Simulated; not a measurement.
Start from this file.

```cif
data_structure
_symmetry_space_group_name_H-M 'P 1'
_symmetry_Int_Tables_number 1
_cell_length_a 3.7827
_cell_length_b 3.7827
_cell_length_c 9.6889
_cell_angle_alpha 90.000
_cell_angle_beta 90.000
_cell_angle_gamma 120.000
_cell_volume 120.06
loop_
_atom_site_label
_atom_site_type_symbol
_atom_site_fract_x
_atom_site_fract_y
_atom_site_fract_z
_atom_site_occupancy
Si1 Si 0.66667 0.33333 0.20833 1
Si2 Si 0.00000 0.00000 0.12500 1
Si3 Si 0.33333 0.66667 0.54167 1
Si4 Si 0.66667 0.33333 0.45833 1
Si5 Si 0.00000 0.00000 0.87500 1
Si6 Si 0.33333 0.66667 0.79167 1
```

Question: Say what kind of structure these coordinates give.

Answer: The element is silicon. Space group: R-3m (No. 166). Lattice: rhombohedral (trigonal R). The cell holds six atoms. The Si atoms are each bonded to four Si in a tetrahedral arrangement at 2.33 to 2.42 Å. The bonds build a three-dimensional framework.

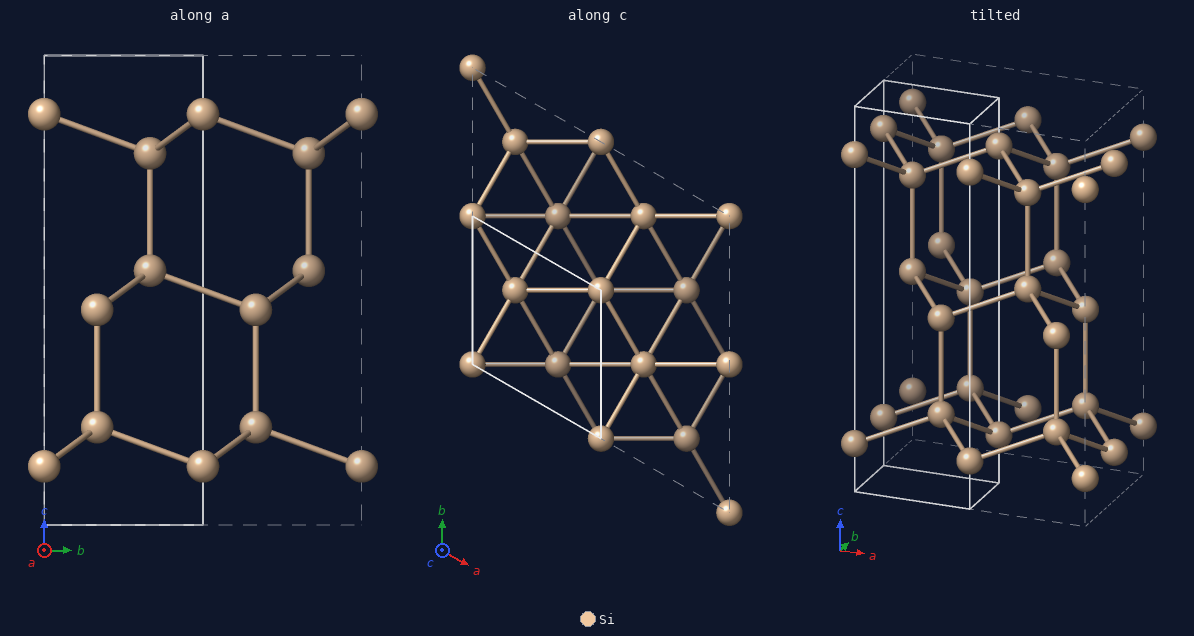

The crystal in a ball-and-stick representation, seen along the a axis, along the c axis and slightly off an axis. Solid lines give the conventional unit cell, repeated here 2×2×1 times.

Source of the structure: a measured structure from the Crystallography Open Database. The cell was then strained or its atoms displaced on purpose. It was run through an electronic-structure code as a DFT input.

Time and hardware: the run behind this (2 atoms in its input) took 16 s of wall time on one thread of Intel Xeon Platinum 8488C (Sapphire Rapids), with a peak memory of 0.44 GiB. Command: `dft run input.yaml --threads 1 --pin off --max-ram 3072MiB --backend cpu --events-out ev --progress --plain --runs-dir out`. The host was shared, and the program was a development build.
